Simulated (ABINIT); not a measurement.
## Optical-spectrum calculation, with input and output: CsI (part 2 of 2)

Continued. System: CsI (Pm-3m, 2 atoms in the cell). Method: Kohn-Sham DFT of a periodic cell, PBE, PseudoDojo NC SR PBE v0.4.1 standard, no spin polarisation (ABINIT 10.8.3); cutoff 707.5 eV, 8×8×8 k-mesh, fixed occupations. The structure derives from an entry of the Crystallography Open Database.

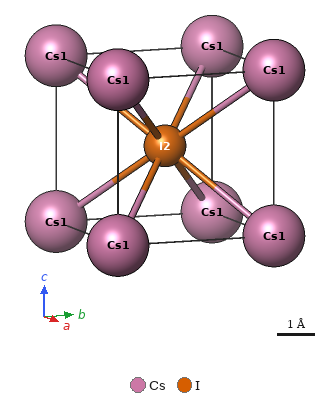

*The structure as given in the input (ball-and-stick view of the cell of the calculation, seen slightly off an axis; atoms are numbered from 1 in the order of the input).*

## Log, continued
```
 ------------------------------------------------
 Atom  Sphere_radius  Integrated_density
    1        2.00000          4.42858368
    2        2.00000          2.83805156
================================================================================

 ----iterations are completed or convergence reached----

 Mean square residual over all n,k,spin=   34.950E-18; max=  79.594E-17
 reduced coordinates (array xred) for    2 atoms
       0.000000000000      0.000000000000      0.000000000000
       0.500000000000      0.500000000000      0.500000000000
 rms dE/dt=  0.0000E+00; max dE/dt=  0.0000E+00; dE/dt below (all hartree)
    1       0.000000000000      0.000000000000      0.000000000000
    2       0.000000000000      0.000000000000      0.000000000000

 cartesian coordinates (angstrom) at end:
    1      0.00000000000000     0.00000000000000     0.00000000000000
    2      2.28334999844341     2.28334999844341     2.28334999844341

 cartesian forces (hartree/bohr) at end:
    1     -0.00000000000000    -0.00000000000000    -0.00000000000000
    2     -0.00000000000000    -0.00000000000000    -0.00000000000000
 frms,max,avg= 0.0000000E+00 0.0000000E+00   0.000E+00  0.000E+00  0.000E+00 h/b

 cartesian forces (eV/Angstrom) at end:
    1     -0.00000000000000    -0.00000000000000    -0.00000000000000
    2     -0.00000000000000    -0.00000000000000    -0.00000000000000
 frms,max,avg= 0.0000000E+00 0.0000000E+00   0.000E+00  0.000E+00  0.000E+00 e/A
 length scales=  1.000000000000  1.000000000000  1.000000000000 bohr
              =  0.529177210544  0.529177210544  0.529177210544 angstroms
 Fermi (or HOMO) energy (hartree) =   0.04751   Average Vxc (hartree)=  -0.28718
 Eigenvalues (hartree) for nkpt=  20  k points:
 kpt#   1, nband=  8, wtk=  0.01563, kpt=  0.0625  0.0625  0.0625 (reduced coord)
  -0.69837   -0.34097   -0.21006   -0.21006   -0.20899    0.04167    0.04548    0.04548
 prteigrs : prtvol=0 or 1, do not print more k-points.

--- !EnergyTerms
iteration_state     : {dtset: 1, }
comment             : Components of total free energy in Hartree
kinetic             :  8.34837002452877E+00
hartree             :  4.04573584372575E+00
xc                  : -1.09034032567840E+01
Ewald energy        : -2.72249609021525E+01
psp_core            :  1.04528057843787E+00
local_psp           : -1.69315796591306E+01
non_local_psp       :  5.19457514253001E+00
total_energy        : -3.64259822288447E+01
total_energy_eV     : -9.91201471818332E+02
band_energy         : -3.19758797690865E+00
...

 Cartesian components of stress tensor (hartree/bohr^3)
  sigma(1 1)= -1.95070697E-05  sigma(3 2)=  0.00000000E+00
  sigma(2 2)= -1.95070697E-05  sigma(3 1)=  0.00000000E+00
  sigma(3 3)= -1.95070697E-05  sigma(2 1)=  0.00000000E+00

-Cartesian components of stress tensor (GPa)         [Pressure=  5.7392E-01 GPa]
- sigma(1 1)= -5.73917805E-01  sigma(3 2)=  0.00000000E+00
- sigma(2 2)= -5.73917805E-01  sigma(3 1)=  0.00000000E+00
- sigma(3 3)= -5.73917805E-01  sigma(2 1)=  0.00000000E+00

================================================================================
== DATASET  2 ==================================================================

--- !DatasetInfo
iteration_state: {dtset: 2, }
dimensions: {natom: 2, nkpt: 20, mband: 20, nsppol: 1, nspinor: 1, nspden: 1, mpw: 4083, }
cutoff_energies: {ecut:  26.0, pawecutdg:  -1.0, }
electrons: {nelect:   1.60000000E+01, charge:   0.00000000E+00, occopt:   1.00000000E+00, tsmear:   1.00000000E-02, }
meta: {optdriver: 0, ionmov: 0, optcell: 0, iscf: -2, paral_kgb: 0, }
...

 mkfilename : getden/=0, take file _DEN from output of DATASET   1.

 Exchange-correlation functional for the present dataset will be:
  GGA: Perdew-Burke-Ernzerhof functional - ixc=11
  J.P.Perdew, K.Burke, M.Ernzerhof, PRL 77, 3865 (1996)

 Real(R)+Recip(G) space primitive vectors, cartesian coordinates (Bohr,Bohr^-1):
 R(1)=  8.6298123  0.0000000  0.0000000  G(1)=  0.1158774  0.0000000  0.0000000
 R(2)=  0.0000000  8.6298123  0.0000000  G(2)=  0.0000000  0.1158774  0.0000000
 R(3)=  0.0000000  0.0000000  8.6298123  G(3)=  0.0000000  0.0000000  0.1158774
 Unit cell volume ucvol=  6.4269371E+02 bohr^3
 Angles (23,13,12)=  9.00000000E+01  9.00000000E+01  9.00000000E+01 degrees

 getcut: wavevector=  0.0000  0.0000  0.0000  ngfft=  40  40  40
         ecut(hartree)=     26.000   => boxcut(ratio)=   2.01933
--------------------------------------------------------------------------------

================================================================================
 Non-SCF case, kpt    1 (  0.06250  0.06250  0.06250), residuals and eigenvalues=
  5.08E-13  9.88E-13  7.46E-13  4.98E-13  8.37E-13  5.07E-13  6.49E-13  4.84E-13
  8.20E-13  8.87E-13  7.68E-13  7.78E-13  8.73E-13  8.26E-13  9.54E-13  6.93E-13
  3.37E-09  2.83E-07  4.05E-06  8.14E-05
 -6.9837E-01 -3.4097E-01 -2.1006E-01 -2.1006E-01 -2.0899E-01  4.1675E-02
  4.5485E-02  4.5485E-02  2.0343E-01  2.1064E-01  2.1064E-01  3.3183E-01
  3.3183E-01  3.4392E-01  4.1611E-01  4.1611E-01  4.6263E-01  4.7872E-01
  4.9315E-01  4.9356E-01
 prteigrs : prtvol=0 or 1, do not print more k-points.

--- !ResultsGS
iteration_state: {dtset: 2, }
comment   : Summary of ground state results
lattice_vectors:
- [  8.6298123,   0.0000000,   0.0000000, ]
- [  0.0000000,   8.6298123,   0.0000000, ]
- [  0.0000000,   0.0000000,   8.6298123, ]
lattice_lengths: [   8.62981,    8.62981,    8.62981, ]
lattice_angles: [ 90.000,  90.000,  90.000, ] # degrees, (23, 13, 12)
lattice_volume:   6.4269371E+02
convergence: {deltae:  0.000E+00, res2:  0.000E+00, residm:  9.953E-13, diffor:  0.000E+00, }
etotal    :  -3.64259822E+01
entropy   :   0.00000000E+00
fermie    :   4.75123139E-02
cartesian_stress_tensor: null
pressure_GPa: null
xred      :
- [  0.0000E+00,   0.0000E+00,   0.0000E+00, Cs]
- [  5.0000E-01,   5.0000E-01,   5.0000E-01,  I]
cartesian_forces: null
force_length_stats: {min: null, max: null, mean: null, }
...

 Integrated electronic density in atomic spheres:
 ------------------------------------------------
 Atom  Sphere_radius  Integrated_density
    1        2.00000          4.42858368
    2        2.00000          2.83805156
================================================================================

 ----iterations are completed or convergence reached----

 Mean square residual over all n,k,spin=   72.410E-14; max=  99.526E-14
 reduced coordinates (array xred) for    2 atoms
       0.000000000000      0.000000000000      0.000000000000
       0.500000000000      0.500000000000      0.500000000000

 cartesian coordinates (angstrom) at end:
    1      0.00000000000000     0.00000000000000     0.00000000000000
    2      2.28334999844341     2.28334999844341     2.28334999844341
 length scales=  1.000000000000  1.000000000000  1.000000000000 bohr
              =  0.529177210544  0.529177210544  0.529177210544 angstroms
 Eigenvalues (hartree) for nkpt=  20  k points:
 kpt#   1, nband= 20, wtk=  0.01563, kpt=  0.0625  0.0625  0.0625 (reduced coord)
  -0.69837   -0.34097   -0.21006   -0.21006   -0.20899    0.04167    0.04548    0.04548
   0.20343    0.21064    0.21064    0.33183    0.33183    0.34392    0.41611    0.41611
   0.46263    0.47872    0.49315    0.49356
 prteigrs : prtvol=0 or 1, do not print more k-points.

================================================================================
== DATASET  3 ==================================================================

--- !DatasetInfo
iteration_state: {dtset: 3, }
dimensions: {natom: 2, nkpt: 20, mband: 16, nsppol: 1, nspinor: 1, nspden: 1, mpw: 4083, }
cutoff_energies: {ecut:  26.0, pawecutdg:  -1.0, }
electrons: {nelect:   1.60000000E+01, charge:   0.00000000E+00, occopt:   1.00000000E+00, tsmear:   1.00000000E-02, }
meta: {optdriver: 8, wfk_task: 7, }
...

 mkfilename : getwfk/=0, take file _WFK from output of DATASET   2.

 Exchange-correlation functional for the present dataset will be:
  GGA: Perdew-Burke-Ernzerhof functional - ixc=11
  J.P.Perdew, K.Burke, M.Ernzerhof, PRL 77, 3865 (1996)

--------------------------------------------------------------------------------

 Computation of velocity matrix elements (DDK)

 Parameters extracted from the Abinit header:
    ecut:     26.0
    nkpt:    512
    mband:   20
    nsppol:  1
    nspinor: 1
    useylm:  0
    inclvkb: 2
    bmin: 1, bmax: 20
    Computing diagonal and off-diagonal matrix elements
    Between band index bmin: 1, bmax: 20

== END DATASET(S) ==============================================================
================================================================================

 -outvars: echo values of variables after computation  --------
            acell      1.0000000000E+00  1.0000000000E+00  1.0000000000E+00 Bohr
           etotal1    -3.6425982229E+01
           etotal3     0.0000000000E+00
            fcart1    -0.0000000000E+00 -0.0000000000E+00 -0.0000000000E+00
                      -0.0000000000E+00 -0.0000000000E+00 -0.0000000000E+00
            fcart3     0.0000000000E+00  0.0000000000E+00  0.0000000000E+00
                       0.0000000000E+00  0.0000000000E+00  0.0000000000E+00
            rprim      8.6298122933E+00  0.0000000000E+00  0.0000000000E+00
                       0.0000000000E+00  8.6298122933E+00  0.0000000000E+00
                       0.0000000000E+00  0.0000000000E+00  8.6298122933E+00
           strten1    -1.9507069702E-05 -1.9507069702E-05 -1.9507069702E-05
                       0.0000000000E+00  0.0000000000E+00  0.0000000000E+00
           strten3     0.0000000000E+00  0.0000000000E+00  0.0000000000E+00
                       0.0000000000E+00  0.0000000000E+00  0.0000000000E+00
           xangst      0.0000000000E+00  0.0000000000E+00  0.0000000000E+00
                       2.2833499984E+00  2.2833499984E+00  2.2833499984E+00
             xred      0.0000000000E+00  0.0000000000E+00  0.0000000000E+00
                       5.0000000000E-01  5.0000000000E-01  5.0000000000E-01
 Calculation completed.
```

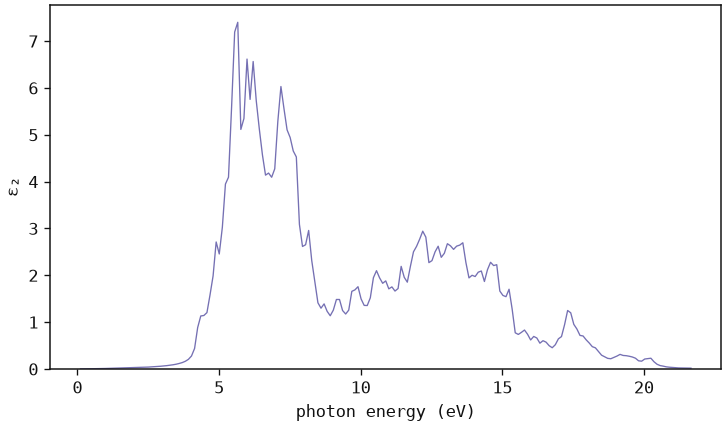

*Imaginary part of the dielectric function (first component that the program prints).*

The highest peak, 7.4, lies at 5.66 eV.

This output came from the following input.

## Input file
```
# Datasets
ndtset 3

# Pseudopotentials
pp_dirpath "./"
pseudos "Cs.upf, I.upf"

# Structure
acell 3*1.0
rprim
     8.6298122933     0.0000000000     0.0000000000
     0.0000000000     8.6298122933     0.0000000000
     0.0000000000     0.0000000000     8.6298122933
ntypat 2
znucl 55 53
natom 2
typat 1 2
xred
            0.0            0.0            0.0
            1/2            1/2            1/2

# Plane-wave basis
ecut 26.0

# k points
ngkpt 8 8 8
nshiftk 1
shiftk 0.5 0.5 0.5
istwfk *1

# Exchange and correlation
ixc 11

# Bands and occupations
occopt 1

# SCF cycle
nstep 80
diemac 6.0

# Output
iomode 3
prteig 0
prtebands 0

# Dataset 1: ground state
nband1 8
tolvrs1 1.0e-12
prtden1 1
prtwf1 0
kptopt1 1

# Dataset 2: empty bands at fixed density
iscf2 -2
getden2 1
nband2 20
nbdbuf2 4
tolwfr2 1.0e-12
nstep2 120
prtden2 0
kptopt2 1

# Dataset 3: wave functions and velocity matrix elements in the full zone
optdriver3 8
wfk_task3 "wfk_optics_fullbz"
getwfk3 2
nband3 16
kptopt3 1
prtevk3 1
inclvkb3 2
```

## File optic.abi
```
&FILES
 ddkfile_1 = 'runo_DS3_1_EVK.nc',
 ddkfile_2 = 'runo_DS3_2_EVK.nc',
 ddkfile_3 = 'runo_DS3_3_EVK.nc',
 wfkfile = 'runo_DS3_WFK.nc'
/
&PARAMETERS
 broadening = 0.003675,
 domega = 0.002,
 maxomega = 0.8,
 scissor = 0.000000,
 tolerance = 0.002
/
&COMPUTATIONS
 num_lin_comp = 1,
 lin_comp = 11,
 num_nonlin_comp = 0
/
```

Command:
```bash
abinit run.abi > log 2>&1
optic optic.abi > optic.log 2>&1
```

## Key numbers

| quantity | value |
| --- | --- |
| outcome | converged |
| space group (tolerance 0.01 Å) | Pm-3m (221) |
| electrons treated | 16 |
| free energy | −991.2015 eV |
| Fermi energy of the self-consistent step | 1.293 eV |
| pressure | 0.57 GPa |
| largest force (length of the vector) | under 0.001 eV/Å |
| hardware | 1 thread of Arm Neoverse V2, 24 GiB of memory available, shared host |
| wall time | 1.9 min |
| peak memory | 0.74 GiB |
